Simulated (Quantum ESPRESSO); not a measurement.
## Run report: LiMg, geometry relaxation (part 2 of 2)

The same run, continued: LiMg (2 atoms in the cell); Kohn-Sham DFT of a periodic cell, PBEsol with D3, GBRV 1.5 PBEsol, no spin polarisation (Quantum ESPRESSO 7.5); cutoff 612.26 eV, 7×7×7 k-mesh, Gaussian smearing of 0.05 eV. The structure derives from a Materials Project entry.

Geometry of the input (Å; fractional positions):
```
3.4153  0.0000  0.0000
0.0000  3.4153  0.0000
0.0000  0.0000  3.4153
Li 0.9866  0.0058  0.9991
Mg 0.5134  0.4942  0.5009
```

## The program's output, continued
```
     atom    1 type  1   force =     0.00482565   -0.00207359    0.00031490
     atom    2 type  2   force =    -0.00482565    0.00207359   -0.00031490

     Total force =     0.007441     Total SCF correction =     0.000020
     Energy error            =      1.4E-04 Ry
     Gradient error          =      4.8E-03 Ry/Bohr

     number of scf cycles    =   4
     number of bfgs steps    =   3

     energy             old  =    -139.5213168992 Ry
     energy             new  =    -139.5214586477 Ry

     CASE: energy            _new < energy            _old

     new trust radius        =       0.0185005941 bohr
     new conv_thr            =            4.8E-11 Ry

ATOMIC_POSITIONS (crystal)
Li               0.9931729673        0.0028995698        0.9995609964
Mg               0.5068270327        0.4971004302        0.5004390036

     NEW-OLD atomic charge density approx. for the potential

     Self-consistent Calculation

     iteration #  1     ecut=    45.00 Ry     beta= 0.50
     Davidson diagonalization with overlap
     ethr =  1.00E-06,  avg # of iterations =  4.2

     Threshold (ethr) on eigenvalues was too large:
     Diagonalizing with lowered threshold

     Davidson diagonalization with overlap
     ethr =  1.90E-08,  avg # of iterations =  2.1

     total energy              =    -139.52162589 Ry
     estimated scf accuracy    <       0.00000264 Ry

     iteration #  2     ecut=    45.00 Ry     beta= 0.50
     Davidson diagonalization with overlap
     ethr =  2.03E-08,  avg # of iterations =  1.0

     total energy              =    -139.52162599 Ry
     estimated scf accuracy    <       0.00000023 Ry

     iteration #  3     ecut=    45.00 Ry     beta= 0.50
     Davidson diagonalization with overlap
     ethr =  1.79E-09,  avg # of iterations =  1.7

     total energy              =    -139.52162603 Ry
     estimated scf accuracy    <          9.2E-09 Ry

     iteration #  4     ecut=    45.00 Ry     beta= 0.50
     Davidson diagonalization with overlap
     ethr =  7.10E-11,  avg # of iterations =  2.1

     total energy              =    -139.52162603 Ry
     estimated scf accuracy    <          1.2E-10 Ry

     iteration #  5     ecut=    45.00 Ry     beta= 0.50
     Davidson diagonalization with overlap
     ethr =  9.45E-13,  avg # of iterations =  3.4

     End of self-consistent calculation

     Number of k-points >= 100: set verbosity='high' to print the bands.

     the Fermi energy is     3.5782 ev

!    total energy              =    -139.52162603 Ry
     estimated scf accuracy    <          1.4E-11 Ry
     smearing contrib. (-TS)   =      -0.00012042 Ry
     internal energy E=F+TS    =    -139.52150561 Ry

     The total energy is F=E-TS. E is the sum of the following terms:
     one-electron contribution =    -120.86097497 Ry
     hartree contribution      =      56.61661310 Ry
     xc contribution           =     -19.88438395 Ry
     ewald contribution        =     -55.36909440 Ry
     DFT-D3 Dispersion         =      -0.02366539 Ry

     convergence has been achieved in   5 iterations

     Forces acting on atoms (cartesian axes, Ry/au):

     atom    1 type  1   force =     0.00349164   -0.00148847    0.00022547
     atom    2 type  2   force =    -0.00349164    0.00148847   -0.00022547

     Total force =     0.005377     Total SCF correction =     0.000043
     Energy error            =      1.7E-04 Ry
     Gradient error          =      3.5E-03 Ry/Bohr

     number of scf cycles    =   5
     number of bfgs steps    =   4

     energy             old  =    -139.5214586477 Ry
     energy             new  =    -139.5216260278 Ry

     CASE: energy            _new < energy            _old

     new trust radius        =       0.0277508912 bohr
     new conv_thr            =            3.5E-11 Ry

ATOMIC_POSITIONS (crystal)
Li               0.9971152947        0.0012026142        0.9998188253
Mg               0.5028847053        0.4987973858        0.5001811747

     NEW-OLD atomic charge density approx. for the potential

     Self-consistent Calculation

     iteration #  1     ecut=    45.00 Ry     beta= 0.50
     Davidson diagonalization with overlap
     ethr =  1.00E-06,  avg # of iterations =  4.7

     Threshold (ethr) on eigenvalues was too large:
     Diagonalizing with lowered threshold

     Davidson diagonalization with overlap
     ethr =  4.35E-08,  avg # of iterations =  2.0

     total energy              =    -139.52177518 Ry
     estimated scf accuracy    <       0.00000597 Ry

     iteration #  2     ecut=    45.00 Ry     beta= 0.50
     Davidson diagonalization with overlap
     ethr =  4.59E-08,  avg # of iterations =  1.1

     total energy              =    -139.52177543 Ry
     estimated scf accuracy    <       0.00000052 Ry

     iteration #  3     ecut=    45.00 Ry     beta= 0.50
     Davidson diagonalization with overlap
     ethr =  3.98E-09,  avg # of iterations =  1.7

     total energy              =    -139.52177550 Ry
     estimated scf accuracy    <       0.00000002 Ry

     iteration #  4     ecut=    45.00 Ry     beta= 0.50
     Davidson diagonalization with overlap
     ethr =  1.59E-10,  avg # of iterations =  2.0

     total energy              =    -139.52177551 Ry
     estimated scf accuracy    <          2.0E-10 Ry

     iteration #  5     ecut=    45.00 Ry     beta= 0.50
     Davidson diagonalization with overlap
     ethr =  1.53E-12,  avg # of iterations =  3.6

     total energy              =    -139.52177551 Ry
     estimated scf accuracy    <          3.9E-11 Ry

     iteration #  6     ecut=    45.00 Ry     beta= 0.50
     Davidson diagonalization with overlap
     ethr =  3.02E-13,  avg # of iterations =  2.0

     End of self-consistent calculation

     Number of k-points >= 100: set verbosity='high' to print the bands.

     the Fermi energy is     3.5783 ev

!    total energy              =    -139.52177551 Ry
     estimated scf accuracy    <          3.9E-12 Ry
     smearing contrib. (-TS)   =      -0.00012042 Ry
     internal energy E=F+TS    =    -139.52165508 Ry

     The total energy is F=E-TS. E is the sum of the following terms:
     one-electron contribution =    -120.85453517 Ry
     hartree contribution      =      56.61346687 Ry
     xc contribution           =     -19.88430407 Ry
     ewald contribution        =     -55.37262995 Ry
     DFT-D3 Dispersion         =      -0.02365276 Ry

     convergence has been achieved in   6 iterations

     Forces acting on atoms (cartesian axes, Ry/au):

     atom    1 type  1   force =     0.00146296   -0.00061032    0.00009186
     atom    2 type  2   force =    -0.00146296    0.00061032   -0.00009186

     Total force =     0.002246     Total SCF correction =     0.000028
     Energy error            =      1.5E-04 Ry
     Gradient error          =      1.5E-03 Ry/Bohr

     number of scf cycles    =   6
     number of bfgs steps    =   5

     energy             old  =    -139.5216260278 Ry
     energy             new  =    -139.5217755059 Ry

     CASE: energy            _new < energy            _old

     new trust radius        =       0.0198953811 bohr
     new conv_thr            =            1.5E-11 Ry

ATOMIC_POSITIONS (crystal)
Li               0.9999429801       -0.0000109970        1.0000030620
Mg               0.5000570199        0.5000109970        0.4999969380

     NEW-OLD atomic charge density approx. for the potential

     Self-consistent Calculation

     iteration #  1     ecut=    45.00 Ry     beta= 0.50
     Davidson diagonalization with overlap
     ethr =  1.00E-06,  avg # of iterations =  4.6

     Threshold (ethr) on eigenvalues was too large:
     Diagonalizing with lowered threshold

     Davidson diagonalization with overlap
     ethr =  2.21E-08,  avg # of iterations =  2.1

     total energy              =    -139.52180758 Ry
     estimated scf accuracy    <       0.00000306 Ry

     iteration #  2     ecut=    45.00 Ry     beta= 0.50
     Davidson diagonalization with overlap
     ethr =  2.35E-08,  avg # of iterations =  1.0

     total energy              =    -139.52180771 Ry
     estimated scf accuracy    <       0.00000027 Ry

     iteration #  3     ecut=    45.00 Ry     beta= 0.50
     Davidson diagonalization with overlap
     ethr =  2.06E-09,  avg # of iterations =  1.7

     total energy              =    -139.52180775 Ry
     estimated scf accuracy    <       0.00000001 Ry

     iteration #  4     ecut=    45.00 Ry     beta= 0.50
     Davidson diagonalization with overlap
     ethr =  8.19E-11,  avg # of iterations =  2.0

     total energy              =    -139.52180775 Ry
     estimated scf accuracy    <          1.4E-10 Ry

     iteration #  5     ecut=    45.00 Ry     beta= 0.50
     Davidson diagonalization with overlap
     ethr =  1.06E-12,  avg # of iterations =  3.5

     total energy              =    -139.52180775 Ry
     estimated scf accuracy    <          1.6E-11 Ry

     iteration #  6     ecut=    45.00 Ry     beta= 0.50
     Davidson diagonalization with overlap
     ethr =  1.22E-13,  avg # of iterations =  2.0

     End of self-consistent calculation

     Number of k-points >= 100: set verbosity='high' to print the bands.

     the Fermi energy is     3.5783 ev

!    total energy              =    -139.52180775 Ry
     estimated scf accuracy    <          3.3E-13 Ry
     smearing contrib. (-TS)   =      -0.00012042 Ry
     internal energy E=F+TS    =    -139.52168732 Ry

     The total energy is F=E-TS. E is the sum of the following terms:
     one-electron contribution =    -120.85314546 Ry
     hartree contribution      =      56.61278794 Ry
     xc contribution           =     -19.88428683 Ry
     ewald contribution        =     -55.37339295 Ry
     DFT-D3 Dispersion         =      -0.02365002 Ry

     convergence has been achieved in   6 iterations

     Forces acting on atoms (cartesian axes, Ry/au):

     atom    1 type  1   force =     0.00002700    0.00000650   -0.00000169
     atom    2 type  2   force =    -0.00002700   -0.00000650    0.00000169

     Total force =     0.000039     Total SCF correction =     0.000006
     SCF correction compared to forces is large: reduce conv_thr to get better values
     Energy error            =      3.2E-05 Ry
     Gradient error          =      2.7E-05 Ry/Bohr

     number of scf cycles    =   7
     number of bfgs steps    =   6

     energy             old  =    -139.5217755059 Ry
     energy             new  =    -139.5218077461 Ry

     CASE: energy            _new < energy            _old

     new trust radius        =       0.0002813695 bohr
     new conv_thr            =            4.0E-12 Ry

ATOMIC_POSITIONS (crystal)
Li               0.9999839402       -0.0000257727        1.0000051962
Mg               0.5000160598        0.5000257727        0.4999948038

     NEW-OLD atomic charge density approx. for the potential

     Self-consistent Calculation

     iteration #  1     ecut=    45.00 Ry     beta= 0.50
     Davidson diagonalization with overlap
     ethr =  1.00E-06,  avg # of iterations =  1.8

     Threshold (ethr) on eigenvalues was too large:
     Diagonalizing with lowered threshold

     Davidson diagonalization with overlap
     ethr =  3.59E-12,  avg # of iterations =  4.4

     total energy              =    -139.52180775 Ry
     estimated scf accuracy    <          6.1E-10 Ry

     iteration #  2     ecut=    45.00 Ry     beta= 0.50
     Davidson diagonalization with overlap
     ethr =  4.73E-12,  avg # of iterations =  1.0

     total energy              =    -139.52180775 Ry
     estimated scf accuracy    <          5.1E-11 Ry

     iteration #  3     ecut=    45.00 Ry     beta= 0.50
     Davidson diagonalization with overlap
     ethr =  3.90E-13,  avg # of iterations =  1.6

     End of self-consistent calculation

     Number of k-points >= 100: set verbosity='high' to print the bands.

     the Fermi energy is     3.5783 ev

!    total energy              =    -139.52180775 Ry
     estimated scf accuracy    <          2.1E-12 Ry
     smearing contrib. (-TS)   =      -0.00012042 Ry
     internal energy E=F+TS    =    -139.52168733 Ry

     The total energy is F=E-TS. E is the sum of the following terms:
     one-electron contribution =    -120.85314635 Ry
     hartree contribution      =      56.61278926 Ry
     xc contribution           =     -19.88428707 Ry
     ewald contribution        =     -55.37339314 Ry
     DFT-D3 Dispersion         =      -0.02365002 Ry

     convergence has been achieved in   3 iterations

     Forces acting on atoms (cartesian axes, Ry/au):

     atom    1 type  1   force =     0.00000906    0.00001285   -0.00000261
     atom    2 type  2   force =    -0.00000906   -0.00001285    0.00000261

     Total force =     0.000023     Total SCF correction =     0.000003
     SCF correction compared to forces is large: reduce conv_thr to get better values
     Energy error            =      8.0E-09 Ry
     Gradient error          =      1.3E-05 Ry/Bohr

     bfgs converged in   8 scf cycles and   7 bfgs steps
     (criteria: energy <  1.0E-05 Ry, force <  4.0E-04 Ry/Bohr)

     End of BFGS Geometry Optimization

     Final energy             =    -139.5218077541 Ry

     File ./tmp/pwscf.bfgs deleted, as requested
Begin final coordinates

ATOMIC_POSITIONS (crystal)
Li               0.9999839402       -0.0000257727        1.0000051962
Mg               0.5000160598        0.5000257727        0.4999948038
End final coordinates

=------------------------------------------------------------------------------=
   JOB DONE.
=------------------------------------------------------------------------------=
```

## Trajectory as extended XYZ (Å, eV, eV/Å), 8 frames, from step=0 to step=7
```
2
Lattice="3.4153 0.0000 0.0000 0.0000 3.4153 0.0000 0.0000 0.0000 3.4153" Properties=species:S:1:pos:R:3:forces:R:3 step=0 energy=-1898.28129
Li    3.3695    0.0197    3.4123    0.1759  -0.0765   0.0117
Mg    1.7535    1.6880    1.7106   -0.1759   0.0765  -0.0117
2
Lattice="3.4153 0.0000 0.0000 0.0000 3.4153 0.0000 0.0000 0.0000 3.4153" Properties=species:S:1:pos:R:3:forces:R:3 step=1 energy=-1898.28275
Li    3.3731    0.0181    3.4126    0.1621  -0.0702   0.0107
Mg    1.7499    1.6896    1.7104   -0.1621   0.0702  -0.0107
2
Lattice="3.4153 0.0000 0.0000 0.0000 3.4153 0.0000 0.0000 0.0000 3.4153" Properties=species:S:1:pos:R:3:forces:R:3 step=2 energy=-1898.28422
Li    3.3771    0.0164    3.4128    0.1467  -0.0634   0.0096
Mg    1.7459    1.6913    1.7101   -0.1467   0.0634  -0.0096
2
Lattice="3.4153 0.0000 0.0000 0.0000 3.4153 0.0000 0.0000 0.0000 3.4153" Properties=species:S:1:pos:R:3:forces:R:3 step=3 energy=-1898.28615
Li    3.3830    0.0138    3.4132    0.1241  -0.0533   0.0081
Mg    1.7400    1.6939    1.7098   -0.1241   0.0533  -0.0081
2
Lattice="3.4153 0.0000 0.0000 0.0000 3.4153 0.0000 0.0000 0.0000 3.4153" Properties=species:S:1:pos:R:3:forces:R:3 step=4 energy=-1898.28843
Li    3.3920    0.0099    3.4138    0.0898  -0.0383   0.0058
Mg    1.7310    1.6978    1.7092   -0.0898   0.0383  -0.0058
2
Lattice="3.4153 0.0000 0.0000 0.0000 3.4153 0.0000 0.0000 0.0000 3.4153" Properties=species:S:1:pos:R:3:forces:R:3 step=5 energy=-1898.29046
Li    3.4055    0.0041    3.4147    0.0376  -0.0157   0.0024
Mg    1.7175    1.7036    1.7083   -0.0376   0.0157  -0.0024
2
Lattice="3.4153 0.0000 0.0000 0.0000 3.4153 0.0000 0.0000 0.0000 3.4153" Properties=species:S:1:pos:R:3:forces:R:3 step=6 energy=-1898.29090
Li    3.4151    0.0000    3.4153    0.0007   0.0002   0.0000
Mg    1.7079    1.7077    1.7077   -0.0007  -0.0002   0.0000
2
Lattice="3.4153 0.0000 0.0000 0.0000 3.4153 0.0000 0.0000 0.0000 3.4153" Properties=species:S:1:pos:R:3:forces:R:3 step=7 energy=-1898.29090
Li    3.4153   -0.0001    3.4153    0.0002   0.0003  -0.0001
Mg    1.7077    1.7078    1.7076   -0.0002  -0.0003   0.0001
```

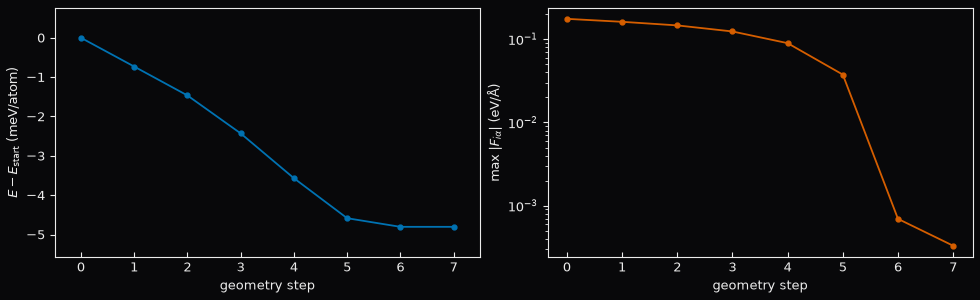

**Figure 1.** Progress of the relaxation, step by step (steps are counted from 0).

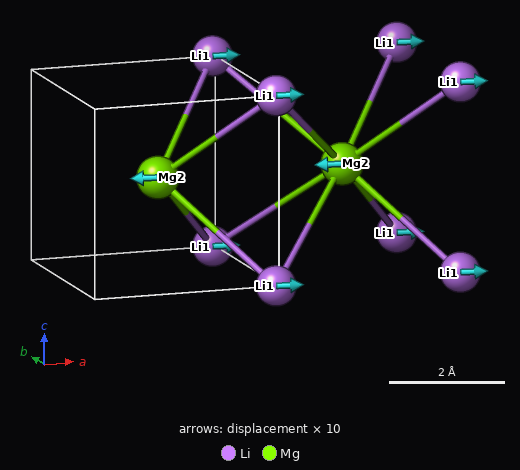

**Figure 2.** The starting structure with the displacements as teal arrows, magnified 10 times (ball-and-stick view of the cell of the calculation, repeated 2 × 1 × 1, seen slightly off an axis). The largest moves, 0.050 Å, are those of Li1 and Mg2. Largest moves by element: Li 0.050 Å, Mg 0.050 Å. The cell stays as it was. Among the contacts that change: Li1–Mg2 3.037 → 2.958 Å. The space group (tolerance 0.01 Å) goes from P1 (No. 1) to Pm-3m (No. 221). After 7 geometry steps the energy has fallen by 4.8 meV per atom. The largest force component goes from 0.18 to 0.00033 eV/Å. (Atoms are counted from 1 in the order of the input.)

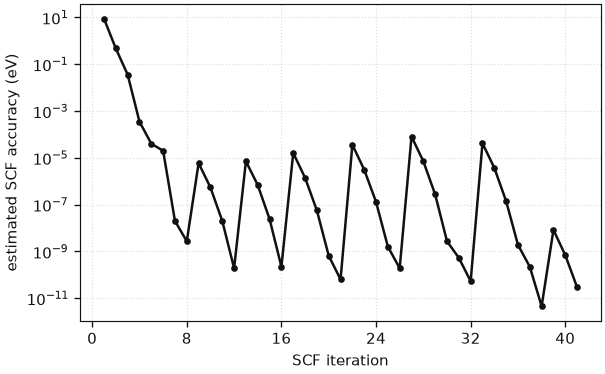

**Figure 3.** Convergence of the self-consistent field: estimated SCF accuracy against the iteration. The field takes 41 iterations in all.

The PBEsol+D3 relaxation behind this (2 atoms in its input) took 2.2 min (wall time) on one thread of AMD EPYC 7R43 (Zen 3). Command: `OMP_NUM_THREADS=1 pw.x -in pw.in > pw.out`. The host was shared with other jobs.
